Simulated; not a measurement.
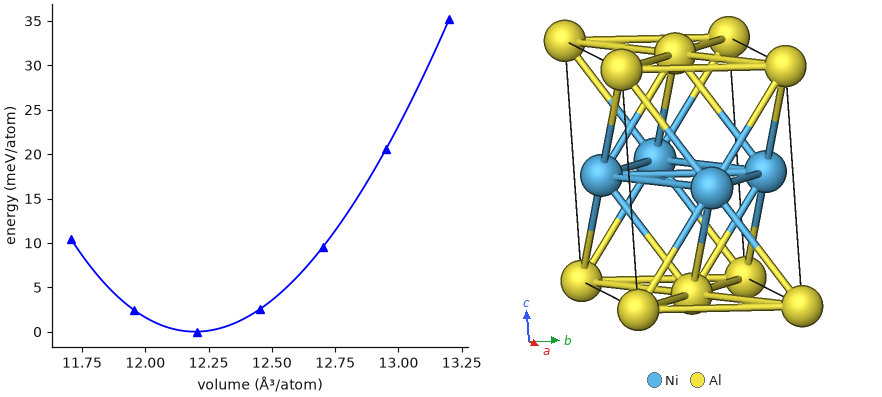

The picture above shows the energy against volume for AlNi, space group C2/m (No. 12). The conventional cell is drawn beside the plot.

Cell as given: a = 2.690 Å, b = 2.690 Å, c = 4.111 Å, α = 106.39°, β = 106.39°, γ = 62.45°; 2 atoms.

How it was computed, with an electronic-structure code: plane-wave DFT, collinear spins; energies at scaled volumes of the given cell, shape and fractions fixed, counted from the fit's minimum, third-order Birch-Murnaghan fit. Level: PBEsol, collinear spin.

k mesh 11×11×7; occupations Fermi–Dirac; smearing width 0.05 eV; potentials built-in PAW; wave cutoff 420 eV; density cutoff 1680 eV.

How stiff is the solid, and where is its volume at rest?

Answer. A third-order Birch–Murnaghan fit gives V0 = 12.20 Å³/atom, B0 = 158 GPa and B′ = 4.4.

Caveats: the atomic fractions, and in a volume scan the shape, are frozen while scaling, which makes layered, chain and framework solids too stiff.

The PBEsol equation of state behind this (2 atoms in its input) needed 65 s (wall time) on 2 threads of Intel Xeon at 2.7 GHz. The host was shared with other jobs. The program was a development build.
